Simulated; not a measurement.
## MoTe$_{2}$: a changed input and its effect

System: MoTe$_{2}$ (P6₃/mmc, 6 atoms in the cell).
Method of the first run: DFT, LDA, PAW with the program's default frozen-core files, scalar-relativistic; relaxation of cell and atoms, no spin polarisation.

The structure derives from an entry of the Crystallography Open Database. Text and figures count atoms from 1; the logs count them from 0 in places.

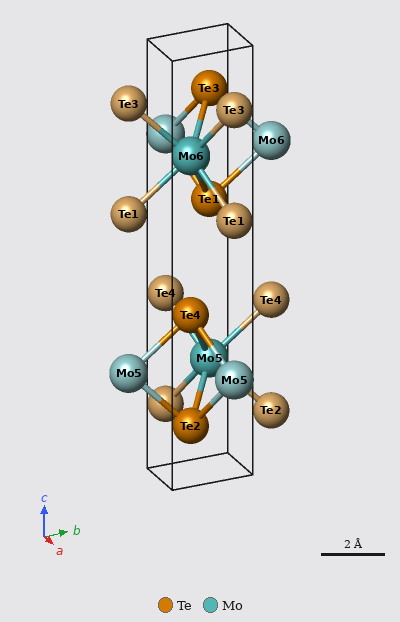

**Figure 1.** The input geometry (ball-and-stick view of the cell of the calculation, seen slightly off an axis; neighbours outside the cell are drawn fainter; atoms are numbered from 1 in the order of the input). An atom can appear more than once, as a periodic image.

### Input, the first run
```yaml
crystal:
  lattice:
    - [3.5182, 0.0, 0.0]
    - [-1.7591, 3.0468505756, 0.0]
    - [0.0, 0.0, 13.9736]
  atoms:
    - { symbol: Te, position: [0.333333333333, 0.666666666667, 0.621] }
    - { symbol: Te, position: [0.666666666667, 0.333333333333, 0.121] }
    - { symbol: Te, position: [0.333333333333, 0.666666666667, 0.879] }
    - { symbol: Te, position: [0.666666666667, 0.333333333333, 0.379] }
    - { symbol: Mo, position: [0.333333333333, 0.666666666667, 0.25] }
    - { symbol: Mo, position: [0.666666666667, 0.333333333333, 0.75] }
kpoints:
  mp_grid: { grid: [12, 12, 4] }
scf:
  occupations: { method: fermi_dirac, width: 0.1 }
hamiltonian:
  xc: lda
  pseudopotentials: { kind: paw }
relax:
  f_tol: 0.002
  max_steps: 80
  cell: {}
output:
  forces: true
  stress: true
```

Command:
```bash
dft run input.yaml --threads 2 --pin off --max-ram 6144MiB --backend cpu --events-out ev --progress --plain --runs-dir out
```

Hardware: 2 threads of Arm Neoverse V2, 24 GiB of memory available, shared host.

### Output, shortened to warnings, some set-up lines, iterations and results (the first run)
```
Basis set: ecut = 420 eV, 2909 PW (Γ)
Symmetry: 24 space group operations
k-points: 57 of 576
Initial density: superposition of atomic densities (neutral atoms: chi_scale 0, normalization atom), corrected by the library's trained network
[...]
SCF iter   1: F=—  HF=-36996.216458 eV  |F-HF|=—  |Δ(HF+E_count)|=         —  Δρ=7.36e-3  dr2=6.40e-2  ethr=1.77e-3  ⟨swp⟩=7.4  Hψ=12345  notcnv=0
SCF iter   2: F=—  HF=-36996.211460 eV  |F-HF|=—  |Δ(HF+E_count)|=   5.00e-3  Δρ=3.90e-3  dr2=1.74e-2  ethr=6.96e-5  ⟨swp⟩=1.9  Hψ=4293  notcnv=0
SCF iter   3: F=—  HF=-36996.210219 eV  |F-HF|=—  |Δ(HF+E_count)|=   1.24e-3  Δρ=2.14e-3  dr2=5.28e-3  ethr=1.89e-5  ⟨swp⟩=2.1  Hψ=3701  notcnv=0
SCF iter   4: F=—  HF=-36996.209905 eV  |F-HF|=—  |Δ(HF+E_count)|=   3.13e-4  Δρ=3.25e-4  dr2=1.40e-4  ethr=5.74e-6  ⟨swp⟩=1.1  Hψ=3196  notcnv=0
SCF iter   5: F=—  HF=-36996.209915 eV  |F-HF|=—  |Δ(HF+E_count)|=   9.33e-6  Δρ=7.89e-5  dr2=9.82e-6  ethr=1.53e-7  ⟨swp⟩=2.0  Hψ=4208  notcnv=0
[... 49 lines ...]
SCF iter   4: F=—  HF=-36996.256592 eV  |F-HF|=—  |Δ(HF+E_count)|=   5.94e-9  Δρ=2.49e-6  dr2=6.78e-9  ethr=6.57e-11  ⟨swp⟩=2.0  Hψ=3498  notcnv=0
SCF iter   5: F=—  HF=-36996.256592 eV  |F-HF|=—  |Δ(HF+E_count)|=   1.24e-9  Δρ=4.84e-7  dr2=3.02e-10  ethr=7.37e-12  ⟨swp⟩=2.3  Hψ=3990  notcnv=0
SCF iter   6: F=-36996.256592 eV  HF=-36996.256592 eV  |F-HF|=7.28e-12  |Δ(HF+E_count)|=  8.73e-11  Δρ=5.09e-8  dr2=4.09e-12  ethr=1.00e-12  ⟨swp⟩=5.0  Hψ=10088  notcnv=0
SCF 7 converged in 6 iterations: F = -36996.256592 eV  dr2 = 4.09e-12
relax step   7: F+E_penalty+E_count = -36996.25659219 eV  Δ(F+E_penalty+E_count) = +1.352e-3 eV  max|allowed force component| = 1.139e-4 eV/Å  Δτ_max = 0.0000 Å  P = -0.001 …
basis re-selected at this cell: Δ(F+E_penalty+E_count) = +1.352e-3 eV, ΔP = -0.001 GPa vs the last step (what re-selecting the basis moved, of the pressure what is left beyond the Pulay correction that the steps carried, after the strain that the cell walked since its last selection, with what the …
SCF converged after 6 iterations
Free energy (F): -36996.256592 eV
Harris-Foulkes:  -36996.256592 eV  (|F-HF|=7.28e-12)
Internal energy: -36996.251433 eV  (E = F + TS)
E sigma→0 (E₀):  -36996.254013 eV
Entropy (-TS):   -0.005159 eV (-0.860 meV/atom)
Fermi energy:    13.256382 eV
--- Per-component energies (eV) ---
  E_band       = -1104.099303
  E_kinetic    = 1619.248922
  E_local      = -7120.869012  (includes V_loc(G=0)·N_el)
  E_nonlocal   = -920.177507
  E_hartree    = 4014.065068
  E_xc         = -864.319195
  E_vxc        = -882.135776  (∫ρ·V_xc dr)
  E_paw        = -24221.398751  (= ΣΔE_a)
  E_vpaw       = -1828.295498  (= ΣTr[D̂ρ^β])
  E_aug_tail   = -0.000696  (compensation charges beyond the density's cutoff)
  E_ewald      = -9506.460540
  E_core_change = 3.660277  (= ΣΔE_core)
  E_smearing   = -0.005159  (= −TS)
  E_closure    = -0.000000  (closes the sum)
  Σ components = -36996.256592   (vs F -36996.256592, Δ=0.00e0)
--- Forces (eV/Å), atoms counted from 1 ---
  atom   1  Te    -0.00000000     0.00000000    -0.00011391
  atom   2  Te    -0.00000000    -0.00000000    -0.00011391
  atom   3  Te     0.00000000     0.00000000     0.00011391
  atom   4  Te    -0.00000000    -0.00000000     0.00011391
  atom   5  Mo     0.00000000     0.00000000     0.00000000
  atom   6  Mo     0.00000000    -0.00000000     0.00000000
  max |Σ_I F_I| component: 9.25e-18 eV/Å
--- Stress (GPa, compression-positive) ---
       -0.000327       0.000000       0.000000
       -0.000000      -0.000327       0.000000
        0.000000       0.000000      -0.001667
  P = ⅓ Tr σ = -0.0008 GPa (-0.008 kbar)
--- Relaxed structure (6 steps of the walk, 5 accepted, 1 SCFs on fresh bases) ---
  F+E_penalty+E_count = -36996.25659219 eV   max|allowed force component| = 1.139e-4 eV/Å   (the final SCF, on the basis selected at the relaxed cell)
  cell:  # Å, volume = 143.7936 Å³
    - [3.473138909447318, 7.974088134174375e-36, 0.0]
    - [-1.736569454723659, 3.007826526453558, 0.0]
    - [0.0, 0.0, 13.764630094007654]
  atoms:
[...]
```

For the second run the input was changed thus:
```diff
+  symmetry: { detect: false }
-  mp_grid: { grid: [12, 12, 4] }
+  mp_grid: { grid: [6, 6, 2] }
-  occupations: { method: fermi_dirac, width: 0.1 }
+  occupations: { method: fixed }
```

How does the second run compare with the first run?

The energy of the second run (smearing taken to zero) is 0.11 meV per atom lower, the joint effect of these numerical settings, which can't be told apart here. The SCF takes 51 iterations over all geometry steps against 45. The irreducible k-points go from 57 to 40.

### Output, shortened to warnings, some set-up lines, iterations and results (the second run)
```
Basis set: ecut = 420 eV, 2909 PW (Γ)
Symmetry: 1 space group operations
k-points: 40 of 72 (time reversal used)
Initial density: superposition of atomic densities (neutral atoms: chi_scale 0, normalization atom), corrected by the library's trained network
[...]
SCF iter   1: F=—  HF=-36996.210222 eV  |F-HF|=—  |Δ(HF+E_count)|=         —  Δρ=7.37e-3  dr2=6.44e-2  ethr=1.77e-3  ⟨swp⟩=5.0  Hψ=6904  notcnv=0  defer=274
SCF iter   2: F=—  HF=-36996.205077 eV  |F-HF|=—  |Δ(HF+E_count)|=   5.14e-3  Δρ=3.90e-3  dr2=1.74e-2  ethr=7.00e-5  ⟨swp⟩=3.0  Hψ=3305  notcnv=0  defer=319
SCF iter   3: F=—  HF=-36996.203834 eV  |F-HF|=—  |Δ(HF+E_count)|=   1.24e-3  Δρ=2.14e-3  dr2=5.31e-3  ethr=1.89e-5  ⟨swp⟩=2.1  Hψ=2568  notcnv=0  defer=238
SCF iter   4: F=—  HF=-36996.203514 eV  |F-HF|=—  |Δ(HF+E_count)|=   3.19e-4  Δρ=3.25e-4  dr2=1.41e-4  ethr=5.77e-6  ⟨swp⟩=1.9  Hψ=2302  notcnv=0  defer=240
SCF iter   5: F=—  HF=-36996.203523 eV  |F-HF|=—  |Δ(HF+E_count)|=   9.02e-6  Δρ=7.88e-5  dr2=1.02e-5  ethr=1.53e-7  ⟨swp⟩=2.0  Hψ=2848  notcnv=0  defer=151
[... 53 lines ...]
SCF iter   4: F=—  HF=-36996.254683 eV  |F-HF|=—  |Δ(HF+E_count)|=   6.32e-9  Δρ=2.54e-6  dr2=6.68e-9  ethr=6.92e-11  ⟨swp⟩=2.0  Hψ=2427  notcnv=0  defer=310
SCF iter   5: F=—  HF=-36996.254683 eV  |F-HF|=—  |Δ(HF+E_count)|=   1.28e-9  Δρ=4.50e-7  dr2=2.49e-10  ethr=7.27e-12  ⟨swp⟩=2.0  Hψ=2714  notcnv=0  defer=310
SCF iter   6: F=-36996.254683 eV  HF=-36996.254683 eV  |F-HF|=2.91e-11  |Δ(HF+E_count)|=  8.00e-11  Δρ=9.82e-8  dr2=4.12e-11  ethr=1.00e-12  ⟨swp⟩=5.0  Hψ=7024  notcnv=0
SCF 6 converged in 6 iterations: F = -36996.254683 eV  dr2 = 4.12e-11
relax step   6: F+E_penalty+E_count = -36996.25468334 eV  Δ(F+E_penalty+E_count) = +1.389e-3 eV  max|allowed force component| = 1.378e-4 eV/Å  Δτ_max = 0.0000 Å  P = +0.001 …
basis re-selected at this cell: Δ(F+E_penalty+E_count) = +1.389e-3 eV, ΔP = -0.001 GPa vs the last step (what re-selecting the basis moved, of the pressure what is left beyond the Pulay correction that the steps carried, after the strain that the cell walked since its last selection, with what the …
WARN: the relaxation ended near the 24 symmetry operations of its rattled start. A stable structure does so, and so can a saddle point along a move or strain that wasn't checked. `relax.random_displacement` or `relax.escape_saddle: true` tries the moves, and a distorted `crystal.lattice` a strain
SCF converged after 6 iterations
Free energy (F): -36996.254683 eV
Harris-Foulkes:  -36996.254683 eV  (|F-HF|=2.91e-11)
Internal energy: -36996.254683 eV  (E = F + TS)
E sigma→0 (E₀):  -36996.254683 eV
Fermi energy:    12.903490 eV
--- Per-component energies (eV) ---
  E_band       = -1103.490743
  E_kinetic    = 1619.258829
  E_local      = -7113.798549  (includes V_loc(G=0)·N_el)
  E_nonlocal   = -920.180460
  E_hartree    = 4010.832763
  E_xc         = -864.326118
  E_vxc        = -882.144625  (∫ρ·V_xc dr)
  E_paw        = -24221.396122  (= ΣΔE_a)
  E_vpaw       = -1828.290912  (= ΣTr[D̂ρ^β])
  E_aug_tail   = -0.000694  (compensation charges beyond the density's cutoff)
  E_ewald      = -9510.304609
  E_core_change = 3.660277  (= ΣΔE_core)
  E_smearing   = -0.000000  (= −TS)
  E_closure    = -0.000000  (closes the sum)
  Σ components = -36996.254683   (vs F -36996.254683, Δ=0.00e0)
--- Forces (eV/Å), atoms counted from 1 ---
  atom   1  Te    -0.00005042    -0.00001304     0.00001838
  atom   2  Te     0.00006144    -0.00005069    -0.00013732
  atom   3  Te    -0.00008036     0.00008348     0.00013752
  atom   4  Te     0.00005150    -0.00004141    -0.00000801
  atom   5  Mo     0.00007369    -0.00003084    -0.00006364
  atom   6  Mo    -0.00005559     0.00005298     0.00005145
  max |Σ_I F_I| component: 1.62e-6 eV/Å
--- Stress (GPa, compression-positive) ---
        0.002169       0.000188      -0.000005
        0.000188       0.002933       0.000027
       -0.000005       0.000027      -0.001460
  P = ⅓ Tr σ = 0.0012 GPa (0.012 kbar)
--- Relaxed structure (5 steps of the walk, 4 accepted, 1 SCFs on fresh bases) ---
[...]
```

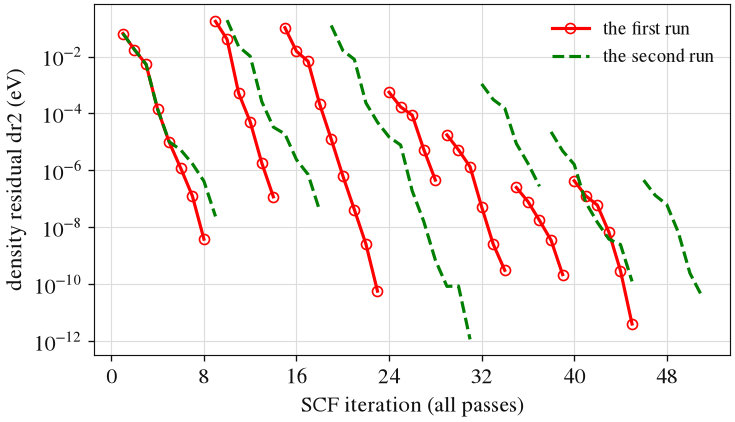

**Figure 2.** Convergence of the two runs: density residual dr2 against the SCF iteration. A break in a curve parts two SCF passes. The first run takes 45 iterations in all, and the second run takes 51.

### The two runs side by side

| quantity | the first run | the second run |
| --- | --- | --- |
| outcome | converged | converged |
| free energy per atom (eV) | −6166.0428 | −6166.0424 |
| energy per atom, smearing taken to zero (eV) | −6166.0423 | −6166.0424 |
| pressure (GPa) | 0.00 | 0.00 |
| volume per atom (Å³) | 23.97 | 23.96 |
| largest force (eV/Å) | 0.000 | 0.000 |
| SCF iterations | 45 | 51 |
| irreducible k-points | 57 | 40 |
| wall time (shared host) | 61 s | 72 s |
